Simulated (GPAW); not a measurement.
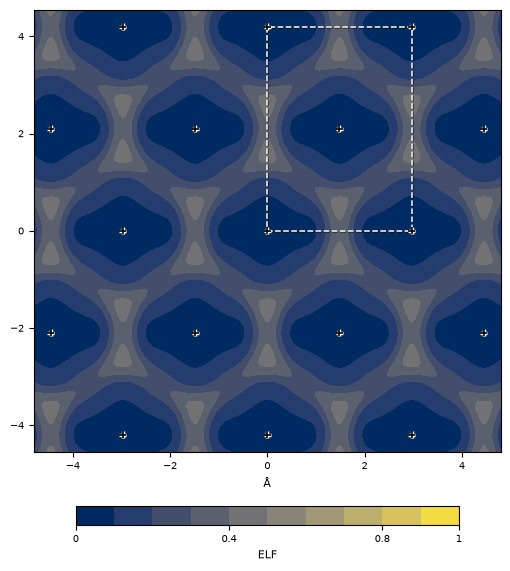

The electron localisation function on a plane through atoms (crosses mark nuclei in the plane).

Theory: Kohn-Sham DFT of a periodic cell, LDA, GPAW PAW data sets (gpaw-data 1.2.1) in GPAW.

Candidates:
A. CoO, a = 4.26 Å, b = 4.26 Å, c = 4.26 Å, α = 90.00°, β = 90.00°, γ = 90.00°. Space group Fm-3m; computed pressure about −19 GPa in this cell; spin-polarised.
B. Cr, a = 2.97 Å, b = 2.97 Å, c = 2.97 Å, α = 90.00°, β = 90.00°, γ = 90.00°. Space group Im-3m; a cell that goes back to a database of computed crystals (as listed there, or changed since), not necessarily the ambient phase; computed pressure about −39 GPa in this cell; spin-polarised.

Question: Which system is this?

Answer: Candidate B: Cr on the (110) plane of the conventional cell, which holds Cr. Cr–Cr (2.57 Å): the ELF is about 0.30 at the midpoint; no localised pair shows between them.

Time and hardware: of two timed runs behind this (LDA band structure), the shorter took 43 s of wall time and the longer 54 s, on one thread of Intel Xeon Platinum 8259CL (Skylake/Cascade Lake) or Intel Xeon Platinum 8559C (Emerald Rapids). The hosts were shared with other jobs, which can slow a run.
